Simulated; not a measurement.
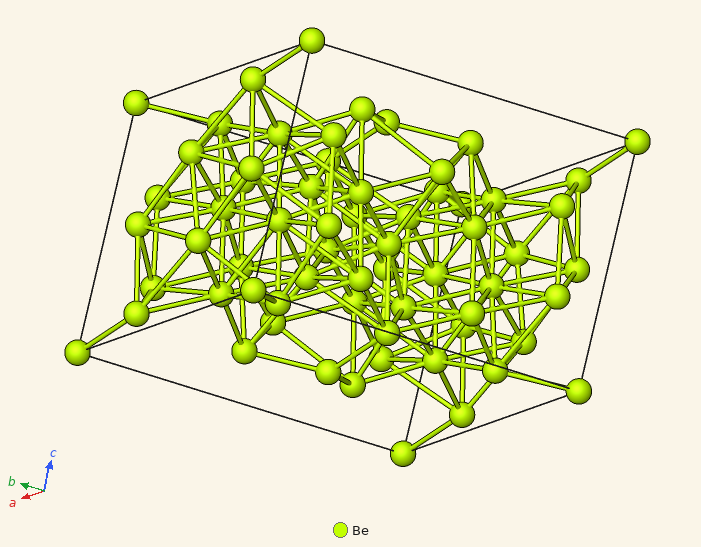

Crystal structure, ball-and-stick style, seen from a general direction. The parallelepiped is the conventional unit cell. Cell: a = 6.106 Å, b = 10.576 Å, c = 6.106 Å, α = 90.00°, β = 109.47°, γ = 90.00°.

- The element is beryllium.
- It takes space group C2/m (No. 12) on a base-centred monoclinic lattice.
- The cell holds 46 atoms.
- Taking every contact within bonding distance, one finds Be 6 to 11 (mean 10.3).

Provenance: a structure listed in the Materials Project. Later steps of the study changed the cell or its atoms. The atoms were relaxed in a fixed cell with DFT PBEsol, scalar-relativistic, plane waves, PAW.

Cost: the PBEsol relaxation behind this took 42 s of wall time on 4 threads of Intel Xeon Platinum 8259CL (Skylake/Cascade Lake). Shared host; development build.
